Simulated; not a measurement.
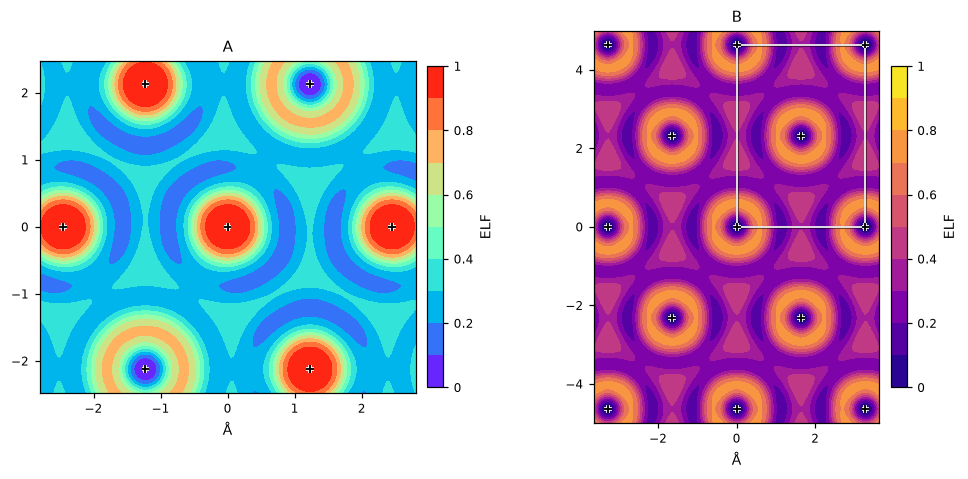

The ELF of 2 systems, each on a plane through atoms (crosses mark nuclei in the plane).

Method: DFT PBEsol, scalar-relativistic, plane waves, PAW.

System 1: Co$_{3}$W, the (111) plane of the conventional cell. Space group Pm-3m; a structure from a database of computed crystals, not necessarily the ambient phase; computed pressure about 25 GPa in this cell; computed without spin polarisation.

```yaml
crystal:
  lattice:
    - [3.46910, 0.00000, 0.00000]
    - [0.00000, 3.46910, 0.00000]
    - [0.00000, 0.00000, 3.46910]
  atoms:
    - { symbol: Co, position: [0.50000, 0.50000, 0.00000] }
    - { symbol: Co, position: [0.50000, 0.00000, 0.50000] }
    - { symbol: Co, position: [0.00000, 0.50000, 0.50000] }
    - { symbol: W, position: [0.00000, 0.00000, 0.00000] }
```

System 2: Ta, the (101) plane of the conventional cell. Space group Im-3m; a structure from a database of computed crystals, not necessarily the ambient phase; computed without spin polarisation.

Which map belongs to which system?

Panel A is system 1, Co$_{3}$W: the plane holds Co and W. Co–Co (2.45 Å): the ELF is about 0.30 at the midpoint. Panel B is system 2, Ta: the plane holds Ta. Ta–Ta (2.84 Å): the ELF is about 0.30 at the midpoint; no localised pair shows between them.

Wall time of the runs: PBEsol single point (4 atoms), 9.1 s on one thread of Arm Neoverse V1; PBEsol cell relaxation, 17 s on one thread of Intel Xeon Platinum 8259CL (Skylake/Cascade Lake). This isn't a like-for-like benchmark. The hosts were shared, so the times are rough. The program was a development build.
